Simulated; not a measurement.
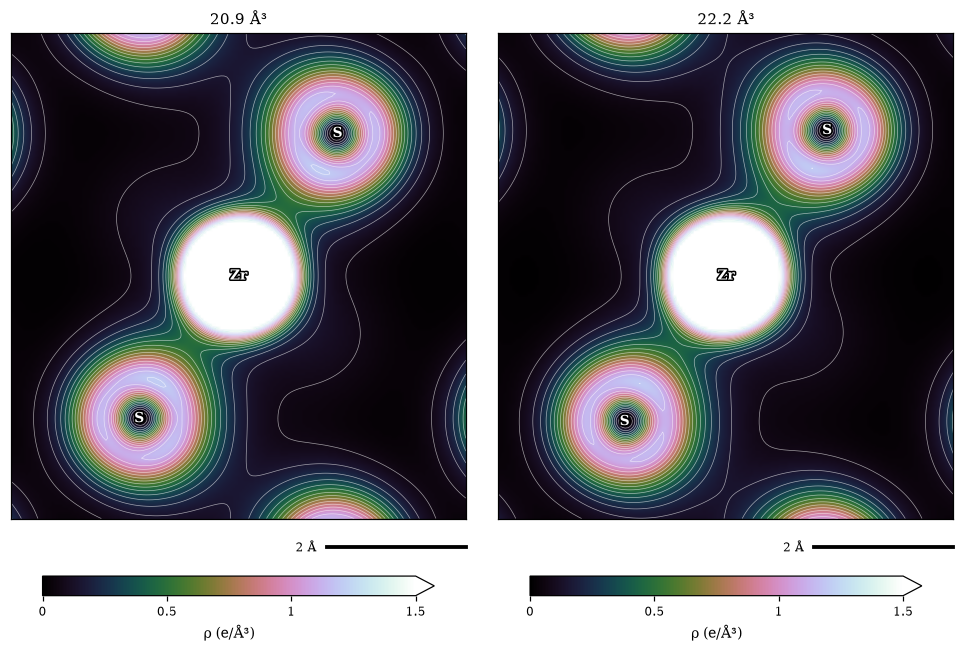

ZrS2. The valence electron density of cells scaled evenly to different volumes (given per atom above each panel), on the (110) plane of each (indices in the axes of the cell below), at one length scale and on one colour scale.

Level of theory: DFT, PBE, PAW with the program's default frozen-core files, scalar-relativistic.

The largest cell:

```yaml
crystal:
  lattice:
    - [3.63000, 0.00000, 0.00000]
    - [-1.81500, 3.14367, 0.00000]
    - [0.00000, 0.00000, 5.85000]
  atoms:
    - { symbol: Zr, position: [0.00000, 0.00000, 0.00000] }
    - { symbol: S, position: [0.33333, 0.66667, 0.24920] }
    - { symbol: S, position: [0.66667, 0.33333, 0.75080] }
```

| volume (Å³/atom) | Zr–S contact in the plane (Å) | ρ at its midpoint (e/Å³) | pressure (GPa) | gap on the mesh (eV) | 
| --- | --- | --- | --- | --- |
| 20.92 | 2.501 | 0.482 | 10.2 | 0.77 | 
| 21.81 | 2.536 | ? | ? | ? | 
| 22.25 | 2.553 | 0.444 | 3.0 | 0.84 | 

> What values belong in the row with question marks?

Over the known rows ln ρ falls by 1.58 per Å of Zr–S distance (the line through the two), which gives 0.456 e/Å³ at 2.536 Å; the calculation gives 0.456 e/Å³. For the pressure, a straight line in volume between the neighbouring rows gives 5.4 GPa; the calculation gives 5.2. For the gap on the mesh, a straight line in volume between the neighbouring rows gives 0.82 eV; the calculation gives 0.82.

Cost: 3 timed runs behind this (inputs of 3 atoms) took 4.4 to 46 s of wall time each, on one thread of Intel Xeon Platinum 8259CL (Skylake/Cascade Lake) or Intel Xeon Platinum 8488C (Sapphire Rapids). Launch command of the longest: `dft run input.yaml --threads 1 --pin off --max-ram 3072MiB --backend cpu --events-out ev --progress --plain --runs-dir out`. The hosts were shared, so the times are rough. The program was a development build.
